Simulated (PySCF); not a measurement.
## Ag: 7 runs along one coordinate

System: Ag (1 atom in the cell).
Method: Kohn-Sham DFT of a periodic cell in Gaussian orbitals, PBEsol, DZVP-MOLOPT-SR/GTH-PBE, no spin polarisation (PySCF 2.14.0).

The 7 runs differ only in the geometry, by an even scaling of the cell at fixed fractional positions. The structure derives from an entry of the Crystallography Open Database.

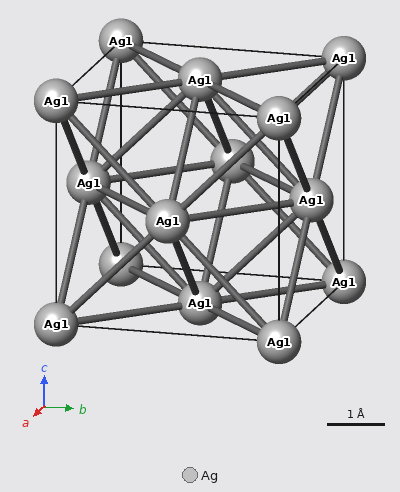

Figure 1. The structure of run 4 (ball-and-stick view of the cell 4 times as large as that of the calculation, set on its symmetry axes, seen slightly off an axis; atoms are numbered from 1 in the order of the input). An atom can appear more than once, as a periodic image.

### Input file of run 4
```python
import json
import numpy as np
from pyscf.pbc import gto, scf, dft, df

cell = gto.Cell()
cell.basis = 'DZVP-MOLOPT-SR-GTH-q11'
cell.pseudo = 'GTH-PBE-q11'
cell.fromfile('Ag.cif')
cell.ke_cutoff = 77  # hartree
cell.exp_to_discard = 0.02
cell.precision = 1e-08
cell.space_group_symmetry = True
cell.symmorphic = False
cell.max_memory = 5880  # MB
cell.verbose = 4
cell.build()

res = {}
kpts = cell.make_kpts([6, 6, 6], space_group_symmetry=True, time_reversal_symmetry=True)
cell.space_group_symmetry = False  # the mesh holds the operations; no search on the supercells of the integral code
mf = dft.KRKS(cell, kpts, xc='pbesol')
mf = mf.multigrid_numint()
mf = mf.smearing(sigma=0.00183747, method='fermi')  # hartree
mf.conv_tol = 1e-07
mf.max_cycle = 60

mf.kernel()
res.update(converged=bool(mf.converged), e_tot=mf.e_tot, nelec=cell.nelectron, nao=cell.nao, mesh=list(map(int, cell.mesh)), a=cell.lattice_vectors().tolist(), coords=cell.atom_coords().tolist(),
           mo_energy=[np.real(x).tolist() for x in mf.mo_energy], mo_occ=[np.real(x).tolist() for x in mf.mo_occ])
res.update(e_free=mf.e_free, e_zero=mf.e_zero)
res.update(kpts=kpts.kpts_scaled_ibz.tolist(), weights=kpts.weights_ibz.tolist())
res['parts'] = {k: float(np.real(v)) for k, v in mf.scf_summary.items() if np.isscalar(v)}
json.dump(res, open('results.json', 'w'))
if not mf.converged:
    raise SystemExit('SCF not converged')

print('levels (eV)')
for i, kp in enumerate(res['kpts'][:40]):
    print('k %7.4f %7.4f %7.4f  ' % tuple(kp), ' '.join('%.3f' % (x * 27.211386) for x in res['mo_energy'][i][:11]))

mf = mf.to_khf()  # unfold to the whole mesh
kpts = mf.kpts
# Mulliken populations
dm, s = np.asarray(mf.make_rdm1()), np.asarray(mf.get_ovlp())
sites = cell.aoslice_by_atom()[:, 2:]
tot = np.einsum('kij,kji->i', dm, s).real / len(kpts)
res['mulliken'] = [cell.atom_charge(i) - tot[a0:a1].sum() for i, (a0, a1) in enumerate(sites)]
print('Mulliken charges', np.round(res['mulliken'], 5))
res['done'] = True
json.dump(res, open('results.json', 'w'))
```

### File Ag.cif of run 4
```
data_Ag
_cell_length_a 2.88888475
_cell_length_b 2.88888475
_cell_length_c 2.88888475
_cell_angle_alpha 60.00000000
_cell_angle_beta 60.00000000
_cell_angle_gamma 60.00000000
_space_group_name_H-M_alt 'P1'
_space_group_name_Hall 'P 1'
_space_group_IT_number 1
loop_
_space_group_symop_operation_xyz
'x,y,z'
loop_
_atom_site_label
_atom_site_type_symbol
_atom_site_symmetry_multiplicity
_atom_site_Wyckoff_symbol
_atom_site_fract_x
_atom_site_fract_y
_atom_site_fract_z
_atom_site_occupancy
Ag1 Ag 1 a 0.0000000000 0.0000000000 0.0000000000 1
```

Command:
```bash
OMP_NUM_THREADS=4 python -u run.py > log
```

Lattice vectors (Å) and fractional positions of run 4:
```
   0.000000    2.042750    2.042750
   2.042750    0.000000    2.042750
   2.042750    2.042750    0.000000
Ag  0.000000  0.000000  0.000000
```

Run 6 has the same physical settings and fractional positions; its lattice vectors (Å) are:
```
   0.000000    2.069631    2.069631
   2.069631    0.000000    2.069631
   2.069631    2.069631    0.000000
```

### Results, with one run withheld

| run | volume per atom (Å³) | free energy per atom, from the lowest run given (meV) |
| --- | --- | --- |
| 1 | 16.025 | 26.78 |
| 2 | 16.366 | 11.64 |
| 3 | 16.707 | 2.98 |
| 4 | 17.048 | 0.00 |
| 5 | 17.389 | 1.98 |
| 6 | 17.730 | ? |
| 7 | 18.071 | 18.27 |

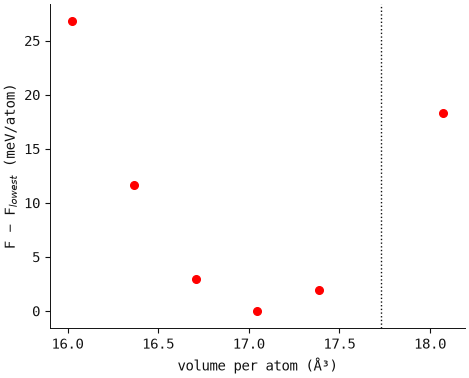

Figure 2. Free energy per atom of the runs given; the dotted line marks run 6.

Fit the runs given and predict run 6.

A cubic polynomial in V^(−2/3) (the Birch–Murnaghan form), fitted to the 6 runs given, misses them by at most 0.01 meV per atom. With x = V^(−2/3) − 0.15177 Å⁻², it reads F = 0.55526 + 1176.7 x + 6.1669e+05 x² + 3.7924e+06 x³ (meV per atom). At run 6 it gives 8.25 meV per atom, and the run itself gives 8.28. The fit has its minimum at 17.075 Å³ per atom, where V d²F/dV² gives 115 GPa: the bulk modulus at this level, since symmetry fixes the shape and the positions.

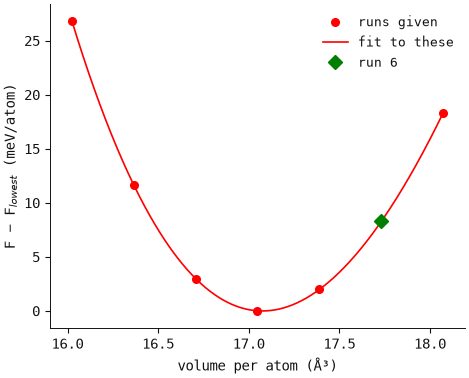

Figure 3. The fit and the withheld run.

### Output, shortened to warnings, some set-up lines, iterations and results (run 6)
```
k-points in IBZ                         weights
[...]
cycle= 1 E= -36.929992570318  delta_E= 0.0306  |g|= 0.843  |ddm|= 9.36
cycle= 2 E= -36.9139588866942  delta_E= 0.016  |g|= 1.09  |ddm|= 21.4
cycle= 3 E= -36.9589049325851  delta_E= -0.0449  |g|= 0.00907  |ddm|= 12.7
cycle= 4 E= -36.9589105584526  delta_E= -5.63e-06  |g|= 0.00121  |ddm|= 0.0819
cycle= 5 E= -36.9589104932388  delta_E= 6.52e-08  |g|= 3.79e-06  |ddm|= 0.0138
    sigma = 0.00183747  Optimized mu = 0.447018318384  entropy = 0.154122990252
nelec by numeric integration = 10.999999999999993
    Total E(T) = -36.9589104941147  Free energy = -36.9591936904856  E0 = -36.9590520923002
Extra cycle  E= -36.9589104941147  delta_E= -8.76e-10  |g|= 4.99e-06  |ddm|= 0.000102
converged SCF energy = -36.9589104941147
levels (eV)
k  0.0000  0.0000  0.0000   4.826 7.710 7.710 7.710 8.681 8.681 33.109 34.149 34.149 34.149 40.769
k  0.5000  0.5000  0.0000   6.159 6.297 9.403 9.638 9.638 13.958 18.844 23.101 23.101 29.628 30.727
k  0.5000  0.5000  0.5000   6.191 7.688 7.688 9.438 9.438 12.004 15.799 30.675 30.675 33.337 37.288
k  0.6667  0.6667 -0.0000   6.517 6.621 9.041 9.041 9.215 10.214 24.454 24.977 24.977 29.693 32.007
k  0.6667  0.6667  0.3333   6.802 7.351 7.932 8.644 9.179 15.415 18.051 19.699 26.574 33.020 44.790
k  0.6667  0.6667  0.6667   6.293 7.814 7.814 9.084 9.084 9.115 20.183 31.588 31.588 33.925 38.403
k  0.8333  0.5000  0.3333   6.647 6.817 8.287 8.920 9.639 16.249 19.021 20.243 21.040 34.898 36.168
k  0.8333  0.5000  0.5000   6.461 6.701 8.737 8.958 9.529 13.601 20.069 21.283 24.476 30.763 34.989
k  0.8333  0.6667  0.3333   7.080 7.129 7.747 8.570 9.406 15.948 16.599 22.451 23.068 34.660 42.571
k  0.8333  0.6667  0.5000   7.023 7.092 7.706 8.872 9.029 12.137 21.792 21.821 25.269 35.211 35.551
k  0.8333  0.8333  0.0000   5.835 7.326 8.098 8.098 8.375 8.854 29.608 29.608 30.543 34.453 38.955
k  0.8333  0.8333  0.1667   6.655 7.336 7.888 8.253 9.198 9.597 22.776 27.722 29.080 31.045 36.737
k  0.8333  0.8333  0.3333   6.572 7.468 8.077 8.337 9.464 12.924 16.918 26.036 27.816 30.817 41.669
k  0.8333  0.8333  0.5000   6.717 7.546 8.061 8.287 8.991 11.823 18.742 24.736 30.380 31.838 40.397
k  0.8333  0.8333  0.6667   6.575 7.354 7.943 8.210 8.342 9.482 25.024 25.263 34.938 35.453 36.841
k  0.8333  0.8333  0.8333   5.572 7.614 7.877 7.877 8.658 8.658 26.943 33.205 33.205 35.137 41.838
Mulliken charges [0.]
```

Run times: 7 timed runs behind this took 41 to 46 s of wall time each (median 43 s), on 4 threads of Arm Neoverse V1. The hosts were shared, so the times are rough.
